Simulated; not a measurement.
## Geometry relaxation of SiO2 (part 2 of 2)

Continued. System: SiO2 (P4₂/mnm, 6 atoms in the cell). Method: DFT, LDA, plane waves, PAW, no spin polarisation; cutoff 420 eV, 4×4×7 k-mesh, Fermi–Dirac smearing. The structure derives from an entry of the Crystallography Open Database.

Geometry of the input (Å; fractional positions):
```
4.1893  0.0000  0.0000
0.0000  4.1893  0.0000
0.0000  0.0000  2.6702
Si 0.0000  0.0000  0.0000
Si 0.5000  0.5000  0.5000
O  0.3059  0.3059  0.0000
O  0.1941  0.8059  0.5000
O  0.6941  0.6941  0.0000
O  0.8059  0.1941  0.5000
```

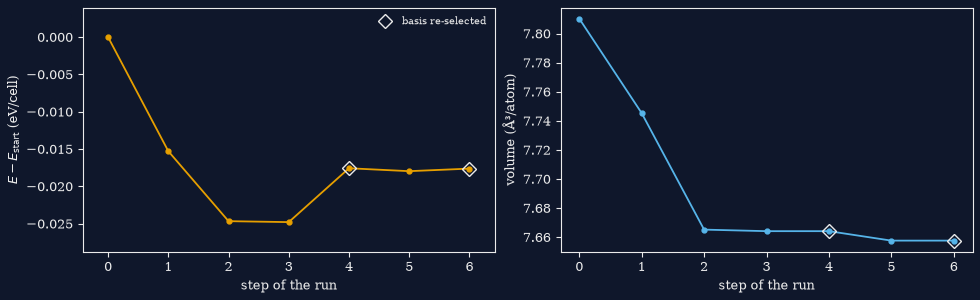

*Progress of the relaxation, step by step (the first geometry is step 0 here and step 1 in the log).*

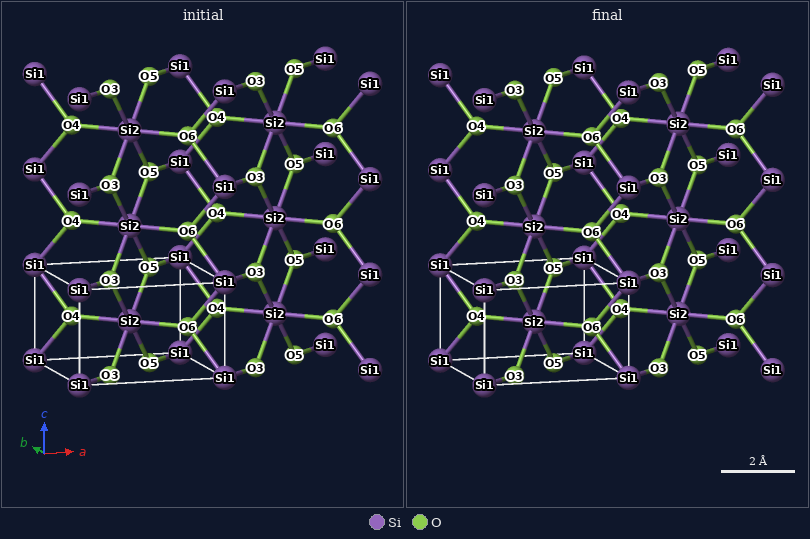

*Before (left) and after (right) the relaxation, at one scale (ball-and-stick view of the cell of the calculation, repeated 2 × 1 × 3, seen slightly off an axis).*

The energy falls by 18.0 meV per cell of the calculation in 4 geometry steps. Largest force component: 0.07 eV/Å at the start, 0.00021 eV/Å at the end. The pressure goes from −6.01 to −0.01 GPa. 1 further SCF at an unchanged geometry re-selected the plane-wave basis for the new cell. The atoms keep their places relative to the cell (all moves are under 0.005 Å). The drawn cell changes as follows: a = b 4.189 → 4.155 Å (−0.8 %), c 2.670 → 2.661 Å (−0.3 %); the volume changes by −2.0 %. Among the contacts that change: Si1–O3 1.812 → 1.796 Å, Si1–O4 1.762 → 1.754 Å. The space group stays P4_2/mnm (No. 136). The energy change given includes the shifts at the re-selections in mid-walk, which come without any move. A last SCF at the same geometry on a re-selected plane-wave basis shifts the energy by +0.3 meV per cell of the calculation. (Atoms are counted from 1 in the order of the input.)

```
basis re-selected at this cell: Δ(F+E_penalty+E_count) = +3.440e-4 eV, ΔP = -0.006 GPa vs the last step (what re-selecting the basis moved, of the pressure what is left beyond the Pulay correction that the steps carried, after the strain that the cell walked since its last selection, with what the two solves' SCF thresholds leave and, on support functions, any second-order correction that the steps lacked; it is no measure of the basis error at this ecutwfc). This SCF's stress stands 1.30e-2 GPa from its target on what of the cell is left free (relax.cell.stress_tol is 5.00e-2 GPa) and its largest allowed force component is 2.15e-4 eV/Å (relax.f_tol is 1.00e-2 eV/Å): within both
SCF converged after 7 iterations
Free energy (F): -3445.423582 eV
Harris-Foulkes:  -3445.423582 eV  (|F-HF|=9.09e-13)
Internal energy: -3445.423582 eV  (E = F + TS)
E sigma→0 (E₀):  -3445.423582 eV
Fermi energy:    13.430261 eV
--- Per-component energies (eV) ---
  E_band       = 62.868940
  E_kinetic    = 812.643460
  E_local      = -1209.590301  (includes V_loc(G=0)·N_el)
  E_nonlocal   = 246.860876
  E_hartree    = 424.432360
  E_xc         = -407.026326
  E_vxc        = -477.424749  (∫ρ·V_xc dr)
  E_paw        = -1565.420694  (= ΣΔE_a)
  E_vpaw       = -158.495349  (= ΣTr[D̂ρ^β])
  E_aug_tail   = 0.010284  (compensation charges beyond the density's cutoff)
  E_ewald      = -1747.889587
  E_core_change = 0.556347  (= ΣΔE_core)
  E_smearing   = -0.000000  (= −TS)
  E_closure    = 0.000000  (closes the sum)
  Σ components = -3445.423582   (vs F -3445.423582, Δ=0.00e0)
--- Forces (eV/Å), atoms counted from 1 ---
  atom   1  Si    -0.00000000     0.00000000     0.00000000
  atom   2  Si    -0.00000000    -0.00000000     0.00000000
  atom   3  O      0.00021506     0.00021506     0.00000000
  atom   4  O     -0.00021506     0.00021506     0.00000000
  atom   5  O     -0.00021506    -0.00021506     0.00000000
  atom   6  O      0.00021506    -0.00021506     0.00000000
  max |Σ_I F_I| component: 8.67e-19 eV/Å
--- Stress (GPa, compression-positive) ---
       -0.010682       0.000000       0.000000
        0.000000      -0.010682       0.000000
        0.000000       0.000000      -0.013027
  P = ⅓ Tr σ = -0.0115 GPa (-0.115 kbar)
--- Band table (eV; the first three rows and the last of 24) ---
  k-point 0: bands = ["-12.0307", "-8.2204", "-8.2204", "-7.9506", "-0.5030", "3.9444", "3.9444", "4.0079", "4.9733", "5.3034", "7.2956", "7.2956", "7.9618", "9.6097", "9.6097", "10.5167", "16.3250", "16.9802", "18.9126", "18.9126", "21.2884", "21.9988", "24.8060", "24.8060", "26.1382", "26.2531", "26.8702", "27.8793", "28.2768", "28.2768", "28.3576", "31.8825"]
  k-point 1: bands = ["-11.7521", "-8.0776", "-8.0776", "-7.9244", "-0.4108", "4.1729", "4.1729", "4.2688", "4.3118", "4.8917", "6.4112", "6.4112", "7.0958", "9.4012", "9.4012", "10.2518", "17.1954", "18.3968", "20.0500", "20.0500", "20.5195", "22.9610", "24.7215", "24.7215", "25.4994", "25.7092", "25.8700", "26.9067", "26.9067", "27.8330", "28.8845", "32.5603"]
  k-point 2: bands = ["-10.9615", "-8.0417", "-7.7282", "-7.7282", "-0.2178", "3.4426", "3.4457", "4.6771", "4.6771", "4.8906", "4.8906", "5.1876", "5.7940", "8.7596", "8.7596", "9.4081", "18.2791", "20.6632", "20.7466", "22.2211", "22.2211", "24.2220", "24.2264", "24.2724", "24.3267", "24.3267", "25.1375", "25.5486", "25.5486", "27.0422", "31.4724", "32.9365"]
  k-point 23: bands = ["-8.9229", "-8.9229", "-7.6820", "-7.6820", "-0.2812", "-0.2812", "2.2733", "2.2733", "5.8597", "5.8597", "5.9026", "5.9026", "8.7432", "8.7432", "8.8737", "8.8737", "17.8262", "17.8262", "21.4464", "21.4464", "22.1300", "22.1300", "24.4312", "24.4312", "25.8702", "25.8702", "26.0578", "26.0578", "27.6306", "27.6306", "29.3357", "29.3357"]
--- Relaxed structure (5 steps of the walk, 5 accepted, 2 SCFs on fresh bases) ---
  F+E_penalty+E_count = -3445.42358170 eV   max|allowed force component| = 2.151e-4 eV/Å   (the final SCF, on the basis selected at the relaxed cell)
  cell:  # Å, volume = 45.9458 Å³
    - [4.154935350707537, -1.118949649859234e-34, 0.0]
    - [-1.118949649859234e-34, 4.154935350707537, 0.0]
    - [0.0, 0.0, 2.6614451213819406]
  atoms:
    - { symbol: Si, position: [-8.626780826911432e-21, 4.313390413455721e-21, 0.0] }
    - { symbol: Si, position: [0.5, 0.5, 0.5] }
    - { symbol: O, position: [0.3055800961303885, 0.3055800961303885, 0.0] }
    - { symbol: O, position: [0.19441990386961147, 0.8055800961303884, 0.5] }
    - { symbol: O, position: [0.6944199038696114, 0.6944199038696114, 0.0] }
    - { symbol: O, position: [0.8055800961303884, 0.19441990386961147, 0.5] }
```

**File rho_z.tsv**
```
# z_ang	rho[e/angstrom^3]
# format = dft-planar-average/11
# lattice	4.154935351	-0.000000000	0.000000000
# lattice	-0.000000000	4.154935351	0.000000000
# lattice	0.000000000	0.000000000	2.661445121
# sites	6
# site	14	-0.000000000	0.000000000	0.000000000
# site	14	2.077467675	2.077467675	1.330722561
# site	8	1.269665544	1.269665544	0.000000000
# site	8	0.807802131	3.347133219	1.330722561
# site	8	2.885269807	2.885269807	0.000000000
# site	8	3.347133219	0.807802131	1.330722561
0.000000	9.217444e-1
0.147858	8.663455e-1
0.295716	7.296893e-1
0.443574	5.825326e-1
0.591432	4.946863e-1
0.739290	4.946863e-1
0.887148	5.825326e-1
1.035006	7.296893e-1
1.182864	8.663455e-1
1.330723	9.217444e-1
1.478581	8.663455e-1
1.626439	7.296893e-1
1.774297	5.825326e-1
1.922155	4.946863e-1
2.070013	4.946863e-1
2.217871	5.825326e-1
2.365729	7.296893e-1
2.513587	8.663455e-1
```

**File v_z.tsv**
```
# z_ang	v_es[eV]	v_tot[eV]
# format = dft-planar-average/11
# xc	lda
# density_cutoff_ev	1680
# datasets	Si=:simpson_from_first_knot:soft:shift=-1875348	O=:simpson_from_first_knot:soft:shift=-566719
# lattice	4.154935351	-0.000000000	0.000000000
# lattice	-0.000000000	4.154935351	0.000000000
# lattice	0.000000000	0.000000000	2.661445121
# sites	6
# site	14	-0.000000000	0.000000000	0.000000000
# site	14	2.077467675	2.077467675	1.330722561
# site	8	1.269665544	1.269665544	0.000000000
# site	8	0.807802131	3.347133219	1.330722561
# site	8	2.885269807	2.885269807	0.000000000
# site	8	3.347133219	0.807802131	1.330722561
0.000000	-4.355834e-1	-1.353029e1
0.147858	2.311604e-1	-1.277371e1
0.295716	2.062965e0	-1.068920e1
0.443574	4.417163e0	-8.002477e0
0.591432	6.638710e0	-5.535786e0
0.739290	6.638710e0	-5.535786e0
0.887148	4.417163e0	-8.002477e0
1.035006	2.062965e0	-1.068920e1
1.182864	2.311604e-1	-1.277371e1
1.330723	-4.355834e-1	-1.353029e1
1.478581	2.311604e-1	-1.277371e1
1.626439	2.062965e0	-1.068920e1
1.774297	4.417163e0	-8.002477e0
1.922155	6.638710e0	-5.535786e0
2.070013	6.638710e0	-5.535786e0
2.217871	4.417163e0	-8.002477e0
2.365729	2.062965e0	-1.068920e1
2.513587	2.311604e-1	-1.277371e1
```

**Trajectory as extended XYZ (Å, eV, eV/Å), 7 frames, from step=1 to step=7**
```
6
Lattice="4.1893 0.0000 0.0000 0.0000 4.1893 0.0000 0.0000 0.0000 2.6702" Properties=species:S:1:pos:R:3:forces:R:3 step=1 energy=-3445.40597 pressure_GPa=-6.01
Si    0.0000    0.0000    0.0000    0.0000   0.0000   0.0000
Si    2.0946    2.0946    1.3351    0.0000   0.0000   0.0000
O     1.2815    1.2815    0.0000    0.0698   0.0698   0.0000
O     0.8131    3.3761    1.3351   -0.0698   0.0698   0.0000
O     2.9078    2.9078    0.0000   -0.0698  -0.0698   0.0000
O     3.3761    0.8131    1.3351    0.0698  -0.0698   0.0000
6
Lattice="4.1739 0.0000 0.0000 0.0000 4.1739 0.0000 0.0000 0.0000 2.6675" Properties=species:S:1:pos:R:3:forces:R:3 step=2 energy=-3445.42125 pressure_GPa=-3.30
Si    0.0000    0.0000    0.0000    0.0000   0.0000   0.0000
Si    2.0869    2.0869    1.3338    0.0000   0.0000   0.0000
O     1.2773    1.2773    0.0000    0.0022   0.0022   0.0000
O     0.8096    3.3642    1.3338   -0.0022   0.0022   0.0000
O     2.8966    2.8966    0.0000   -0.0022  -0.0022   0.0000
O     3.3642    0.8096    1.3338    0.0022  -0.0022   0.0000
6
Lattice="4.1568 0.0000 0.0000 0.0000 4.1568 0.0000 0.0000 0.0000 2.6617" Properties=species:S:1:pos:R:3:forces:R:3 step=3 energy=-3445.43062 pressure_GPa=0.06
Si    0.0000    0.0000    0.0000    0.0000   0.0000   0.0000
Si    2.0784    2.0784    1.3308    0.0000   0.0000   0.0000
O     1.2711    1.2711    0.0000   -0.0232  -0.0232   0.0000
O     0.8073    3.3495    1.3308    0.0232  -0.0232   0.0000
O     2.8857    2.8857    0.0000    0.0232   0.0232   0.0000
O     3.3495    0.8073    1.3308   -0.0232   0.0232   0.0000
6
Lattice="4.1563 0.0000 0.0000 0.0000 4.1563 0.0000 0.0000 0.0000 2.6620" Properties=species:S:1:pos:R:3:forces:R:3 step=4 energy=-3445.43075 pressure_GPa=-0.00
Si    0.0000    0.0000    0.0000    0.0000   0.0000   0.0000
Si    2.0781    2.0781    1.3310    0.0000   0.0000   0.0000
O     1.2702    1.2702    0.0000    0.0018   0.0018   0.0000
O     0.8080    3.3483    1.3310   -0.0018   0.0018   0.0000
O     2.8861    2.8861    0.0000   -0.0018  -0.0018   0.0000
O     3.3483    0.8080    1.3310    0.0018  -0.0018   0.0000
6
Lattice="4.1563 0.0000 0.0000 0.0000 4.1563 0.0000 0.0000 0.0000 2.6620" Properties=species:S:1:pos:R:3:forces:R:3 step=5 energy=-3445.42353 pressure_GPa=-0.28
Si    0.0000    0.0000    0.0000    0.0000   0.0000   0.0000
Si    2.0781    2.0781    1.3310    0.0000   0.0000   0.0000
O     1.2702    1.2702    0.0000    0.0020   0.0020   0.0000
O     0.8080    3.3483    1.3310   -0.0020   0.0020   0.0000
O     2.8861    2.8861    0.0000   -0.0020  -0.0020   0.0000
O     3.3483    0.8080    1.3310    0.0020  -0.0020   0.0000
6
Lattice="4.1549 0.0000 0.0000 0.0000 4.1549 0.0000 0.0000 0.0000 2.6614" Properties=species:S:1:pos:R:3:forces:R:3 step=6 energy=-3445.42393 pressure_GPa=-0.00
Si    0.0000    0.0000    0.0000    0.0000   0.0000   0.0000
Si    2.0775    2.0775    1.3307    0.0000   0.0000   0.0000
O     1.2697    1.2697    0.0000    0.0002   0.0002   0.0000
O     0.8078    3.3471    1.3307   -0.0002   0.0002   0.0000
O     2.8853    2.8853    0.0000   -0.0002  -0.0002   0.0000
O     3.3471    0.8078    1.3307    0.0002  -0.0002   0.0000
6
Lattice="4.1549 0.0000 0.0000 0.0000 4.1549 0.0000 0.0000 0.0000 2.6614" Properties=species:S:1:pos:R:3:forces:R:3 step=7 energy=-3445.42358 pressure_GPa=-0.01
Si    0.0000    0.0000    0.0000    0.0000   0.0000   0.0000
Si    2.0775    2.0775    1.3307    0.0000   0.0000   0.0000
O     1.2697    1.2697    0.0000    0.0002   0.0002   0.0000
O     0.8078    3.3471    1.3307   -0.0002   0.0002   0.0000
O     2.8853    2.8853    0.0000   -0.0002  -0.0002   0.0000
O     3.3471    0.8078    1.3307    0.0002  -0.0002   0.0000
```

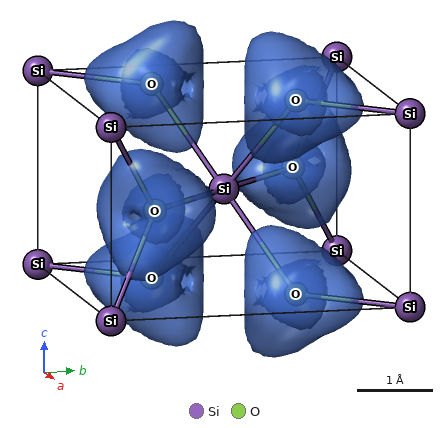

*Isosurface of the electron localisation function at 0.75 (blue), seen slightly off an axis. Only the valence region is drawn (cores and ρ < 0.01 e/Å³ removed). Sticks mark near contacts. The outline is the cell set on symmetry axes.*

Profiles from the grid: Si–O (1.75 Å): the ELF peaks at about 0.85 between the atoms, which marks a shared but strongly polarised pair. In a PAW calculation such maps are meaningful between the atoms, not at the nuclei.

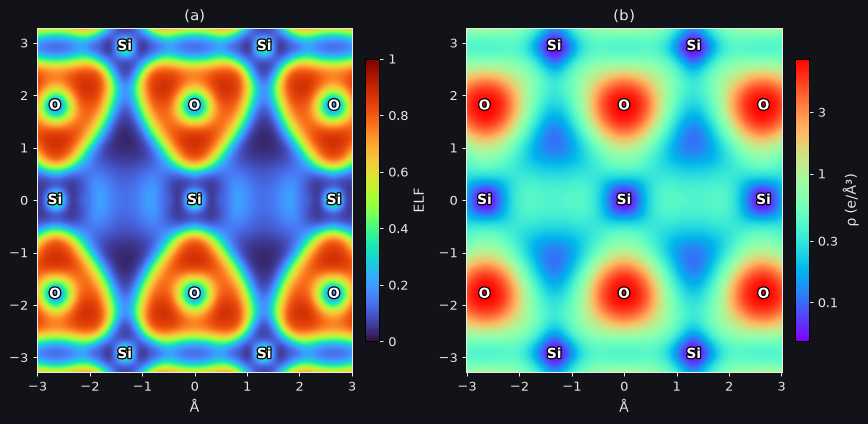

*(a) electron localisation function; (b) valence charge density (pseudo) on the (11̄0) plane of the conventional cell.*

Atoms in the plane: Si and O. Si–O (1.80 Å): the density is about 0.87 e/Å³ at the midpoint; the ELF peaks at about 0.85 between the atoms, which marks a shared but strongly polarised pair. Away from the nuclei the density in this plane falls to 0.1 e/Å³ at its lowest.

**Results in brief**

```json
{"quantity": "outcome", "value": "converged"}
{"quantity": "space group (tolerance 0.01 Å)", "value": "P4₂/mnm (136)"}
{"quantity": "electrons treated", "value": "32"}
{"quantity": "free energy", "value": "−3445.4236 eV"}
{"quantity": "Fermi energy", "value": "13.430 eV"}
{"quantity": "gap on the k-point mesh", "value": "5.81 eV"}
{"quantity": "pressure", "value": "−0.01 GPa"}
{"quantity": "final volume", "value": "45.95 Å³"}
{"quantity": "largest force (length of the vector) at the end", "value": "under 0.001 eV/Å"}
{"quantity": "final cell", "value": "a = 4.155 Å, b = 4.155 Å, c = 2.661 Å, α = 90.00°, β = 90.00°, γ = 90.00°"}
{"quantity": "hardware", "value": "1 thread of AMD EPYC (Zen 3), 64 GiB of memory available, shared host"}
{"quantity": "wall time", "value": "13 s"}
{"quantity": "peak memory", "value": "0.37 GiB"}
```

**Remarks**

Settings noted for this run: scf.n_extra_bands set to 16.
